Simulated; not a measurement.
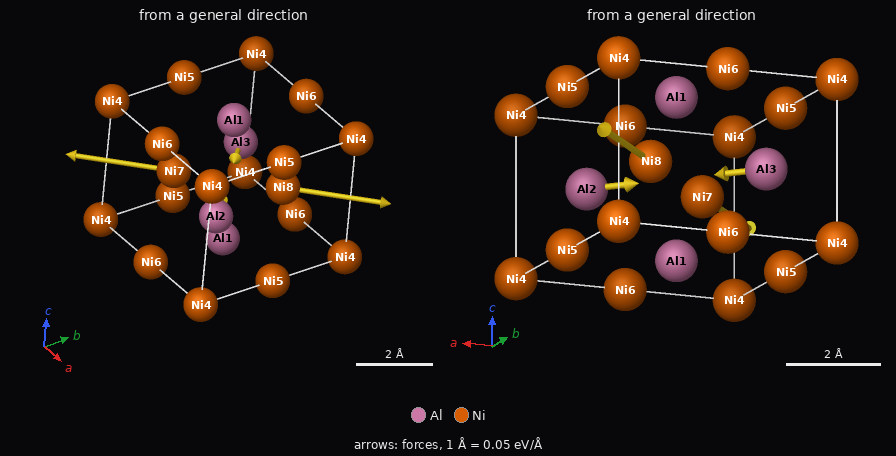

Spheres-only drawing of the structure, looking from two general directions. The parallelepiped is the simulation cell. The arrows are the computed forces on the atoms.

System: Al3Ni5. Electronic-structure method: DFT PBEsol, scalar-relativistic, plane waves, PAW. Parameters: plane waves up to 420 eV, the zone sampled with 8×8×10 points, Gaussian smearing of 0.15 eV, no spin polarisation (a spin-restricted run, not always the ground state).

Q: Are the forces small enough to call this converged?

A: No. The atoms still feel forces of up to about 0.12 eV/Å, above a usual threshold of 0.01 to 0.03 eV/Å.

Q: Which atom is pushed hardest?

A: Ni7 and Ni8, about 0.12 eV/Å.

The model was built from a structure listed in the Materials Project. The cell was then strained or its atoms displaced on purpose. It went into a calculation with the program.

The PBEsol single point behind this (8 atoms in its input) needed 14 s of wall time on 2 threads of Intel Xeon Platinum 8488C (Sapphire Rapids), with a peak memory of 0.74 GiB. The host was shared, and the program was a development build.
